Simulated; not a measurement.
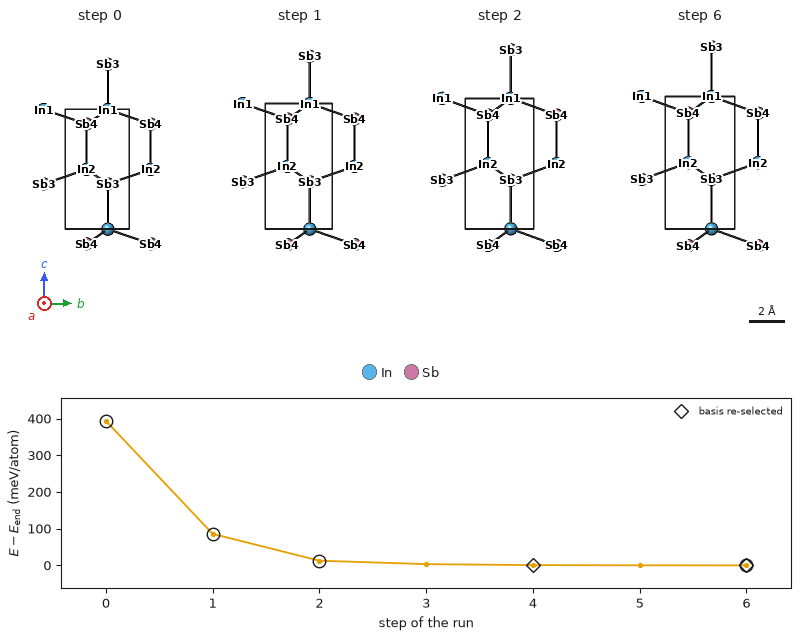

Frames of a relaxation of solid InSb (a generated structure, set up in P6_3mc) (coarse preliminary run), marked on the history of the run. A ball-and-stick model of the cell of the calculation, seen along the a axis.

Case: N → Sb on all its sites, cell and atoms relaxed.

All numbers below come from an electronic-structure code, DFT PBE, scalar-relativistic, plane waves, PAW.

The input:
```yaml
crystal:
  lattice:
    - [4.3037254275, 0.0, 0.0]
    - [-2.1518627138, 3.7271355512, 0.0]
    - [0.0, 0.0, 6.9564038318]
  atoms:
    - { symbol: In, position: [0.3333333333, 0.6666666667, -0.0018835349] }
    - { symbol: In, position: [0.6666666667, 0.3333333333, 0.4981164651] }
    - { symbol: Sb, position: [0.3333333333, 0.6666666667, 0.3768835349] }
    - { symbol: Sb, position: [0.6666666667, 0.3333333333, 0.8768835349] }
basis:
  ecutwfc: 420
kpoints:
  mp_grid: { grid: [6, 6, 4] }
hamiltonian:
  xc: pbe
scf:
  occupations: { method: gaussian, width: 0.1 }
output:
  forces: true
  stress: true
  eigenvalues: true
relax:
  adjacent_minimum: "off"
  f_tol: 0.05
  max_steps: 60
  cell: { stress_tol: 0.5 }
```

Run as
```bash
dft run input.yaml --threads 1 --pin off --max-ram 2560MiB --backend cpu --events-out ev --progress --plain --runs-dir out
```

Q: Describe the path.

A: After 4 accepted moves (6 points after the start) the energy has fallen by 394 meV per atom. Largest force component: 0.093 eV/Å at the start, 0.018 eV/Å at the end. Pressure: 18.85 GPa at the start and 0.04 GPa at the end. The SCF was repeated twice at an unchanged geometry on a basis and grid sized afresh for the cell, which shifted the energy by 2.7 meV per atom at most. The largest moves relative to the cell, 0.020 Å, are those of In1, In2, Sb3 and Sb4. Sb4 goes along −c. By element the largest moves are Sb 0.020 Å, In 0.020 Å. The drawn cell changes as follows: a = b 4.304 → 4.680 Å (+8.7 %), c 6.956 → 7.701 Å (+10.7 %); the volume changes by +30.9 %. Among the contacts that change: In1–Sb4 2.624 → 2.872 Å, In1–Sb3 2.635 → 2.877 Å. The space group stays P6_3mc (No. 186). Cost: 63 s on 1 thread of Arm Neoverse V1, with other jobs on the host, peak memory 0.39 GiB. Energy changes below include the shifts from bases selected anew. From step 0 to 1: volume +14.7 %, energy −308 meV per atom. From step 1 to 2: In and Sb atoms move most (0.02 Å), volume +8.7 %, energy −73.2 meV per atom. From step 2 to 6: volume +5.0 %, energy −12.7 meV per atom.

```csv
step,"E − E(0), meV/atom","largest force component, eV/Å","pressure, GPa","volume, Å³/atom",note
0,0.00,0.0927,18.85,27.896,
1,-307.99,0.0280,6.69,31.985,
2,-381.21,0.0430,2.01,34.769,
3,-390.57,0.0083,0.27,36.160,
4,-393.26,0.0082,0.41,36.160,"same geometry, new basis"
5,-393.82,0.0181,0.04,36.512,
6,-393.88,0.0181,0.04,36.512,"same geometry, new basis"
```
